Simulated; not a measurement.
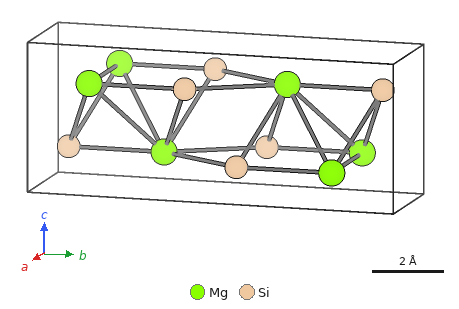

This is a symmetric starting cell of MgSi. Style: ball-and-stick. Shown: the conventional cell (2 times the calculation's cell), slightly off an axis. Lengths and directions refer to the drawn axes.

All numbers below come from DFT PBEsol, scalar-relativistic, plane waves, PAW. Set-up: plane-wave cutoff 420 eV; k-point mesh 14 × 14 × 10; occupations gaussian; smearing width 0.1 eV; no spin polarisation.

Change: The cell is strained by +3.2 % along c, +2.1 % along b, −0.4 % along a (volume +4.9 %) and the Mg atoms are displaced by 0.09 Å relative to the cell: Mg1 0.09 Å along −b. No relaxation follows. The starting cell wasn't computed here and needn't be at equilibrium, so the pressure needn't be due to the change alone.

Input
```yaml
crystal:
  lattice:
    - [1.4966371781, -5.5382260109, 0.0]
    - [1.4966371781, 5.5382260109, 0.0]
    - [0.0, 0.0, 4.476893607]
  atoms:
    - { symbol: Mg, position: [0.8394298712, 0.1605701288, 0.75] }
    - { symbol: Mg, position: [0.1605701288, 0.8394298712, 0.25] }
    - { symbol: Si, position: [0.4297200082, 0.5702799918, 0.25] }
    - { symbol: Si, position: [0.5702799918, 0.4297200082, 0.75] }
basis:
  ecutwfc: 420
kpoints:
  mp_grid: { grid: [14, 14, 10] }
hamiltonian:
  xc: pbesol
scf:
  occupations: { method: gaussian, width: 0.1 }
output:
  forces: true
  stress: true
  eigenvalues: true
```

Command:
```bash
dft run input.yaml --threads 1 --pin off --max-ram 1331MiB --backend cpu --events-out ev --progress --plain --runs-dir out
```

### What does the calculation give for the changed structure?

Among the bonded contacts that change: Mg–Mg 3.179 → 3.343 Å, Mg–Si 2.832 → 2.981 Å, Mg–Si 2.998 → 2.963 Å, Mg–Si 2.845 → 2.872 Å. The space group stays Cmcm (No. 63). The pressure is −3.7 GPa (not all of it need come from the change, since the unchanged cell can be under pressure at this level too). The principal stresses (compression positive) are −2.9 GPa along a, −3.5 GPa along c, −4.8 GPa along b. The largest forces, 0.1 eV/Å, act on Mg1 and Mg2; on Mg1 it points along +b. The forces point straight back along the displacements (cosine −0.99).

Drawn alike, the variant:

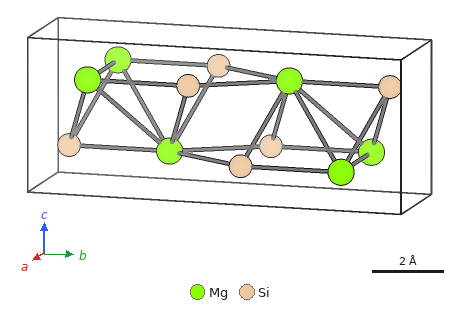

The PBEsol single point behind this (4 atoms in its input) took 45 s (wall time) on one thread (processor not recorded). The program was a development build.
